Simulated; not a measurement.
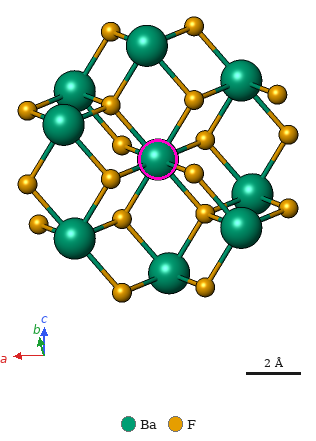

Perfect BaF2. A ball-and-stick model of the atoms within 5.4 Å of one point, in a slice 5.0 Å thick across the line of sight, seen from a free direction.

All numbers below come from DFT, PBE, plane-wave PAW, default files, scalar-relativistic. Set-up: plane-wave cutoff 420 eV; k-point mesh 3 × 3 × 3; occupations fermi dirac; smearing width 0.01 eV; no spin polarisation. A uniform background neutralises the charged cell. The axes drawn are those of the host's conventional cell.

A barium atom is replaced by bismuth at the ringed place, in charge state +1. The supercell has 24 sites, and the atoms are relaxed at the host's cell.

Question: How do the neighbours respond?

Answer: In the host the Ba atom has 8 F at 2.70 Å; the Bi atom ends with 8 F at 2.46 Å. Of the host's atoms, a fluorine atom moves furthest from its site, by 0.24 Å. Relaxing the atoms from the host's sites lowers the energy by 1.45 eV.

The relaxed defect, seen from the same direction:

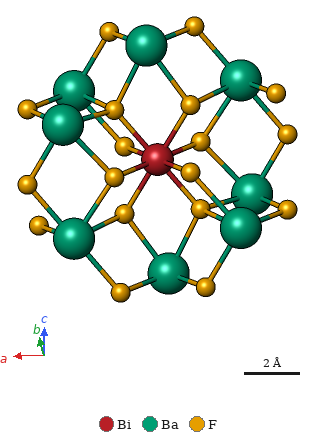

Limits of the set-up: the cell is charged, on a uniform background, and energies carry no finite-size correction.

Cost: the run behind this (24 atoms in its input) took 74 s on one thread of Arm Neoverse V1. The command was `dft run input.yaml --threads 1 --pin off --max-ram 3072MiB --backend cpu --events-out ev --progress --plain --runs-dir out`. The machine was shared with other jobs. The program was a development build.
